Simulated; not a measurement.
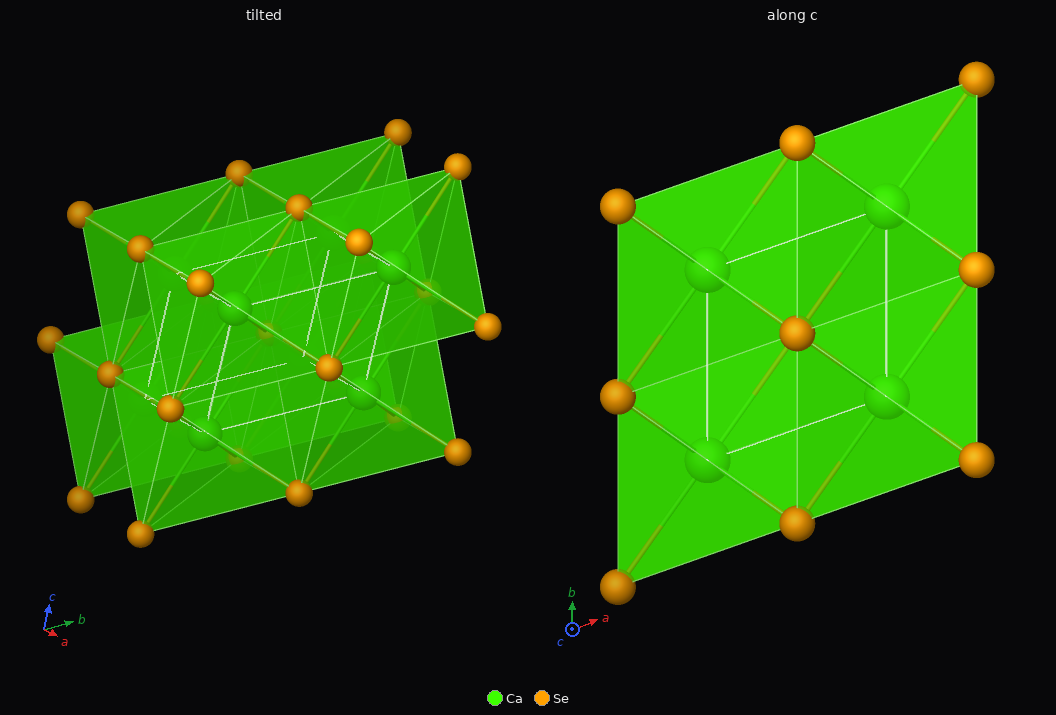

Structure drawing (polyhedral), viewed slightly off an axis and along the c axis. One simulation cell is outlined, and atoms on its boundary appear in each equivalent place. Some neighbours outside the box are added.

The calculation's input:
```yaml
crystal:
  lattice:
    - [0.0, 2.9675306064, 2.9675306064]
    - [2.9675306064, 0.0, 2.9675306064]
    - [2.9675306064, 2.9675306064, 0.0]
  atoms:
    - { symbol: Ca, position: [0.0, 0.0, 0.0] }
    - { symbol: Se, position: [0.5, 0.5, 0.5] }
kpoints:
  mp_grid: { grid: [8, 8, 8] }
  band_path:
    path:
      - [0.0, 0.0, 0.0]
      - [0.5, 0.0, 0.5]
      - [0.625, 0.25, 0.625]
      - [0.375, 0.375, 0.75]
      - [0.5, 0.5, 0.5]
      - [0.5, 0.25, 0.75]
      - [0.0, 0.5, 0.5]
    npoints: 1
hamiltonian:
  xc: r2scan
scf:
  occupations: { method: fixed }
  n_extra_bands: 4
output:
  forces: true
  stress: true
  eigenvalues: true
  write_density: true
  write_potential: true
  elf: true
  volumetric_format: npy
```
Run as:
```sh
dft run input.yaml --threads 4 --pin off --max-ram 5529MiB --backend cpu --events-out ev --progress --plain --runs-dir out
```

Level of theory and settings: DFT, r2SCAN, plane waves, PAW, wavefunction cutoff 500 eV, an 8×8×8 sampling of the Brillouin zone, no spin polarisation.

What does the calculation say: metal or gapped?

A semiconductor at this level, with a gap of 2.52 eV, indirect; the smallest direct gap is 3.46 eV.

What is the pressure at this volume?

The computed pressure is 0.0 GPa, close to zero.

The model was built from a structure based on an entry of the Crystallography Open Database. Earlier steps of the study may have refined or changed the cell and positions. It went into a calculation with the program.

The r2SCAN single point behind this (2 atoms in its input) needed 1.8 s of wall time on 4 threads of Intel Xeon Platinum 8488C (Sapphire Rapids), with a peak memory of 0.54 GiB. The host was shared, so the time is rough. The program was a development build.
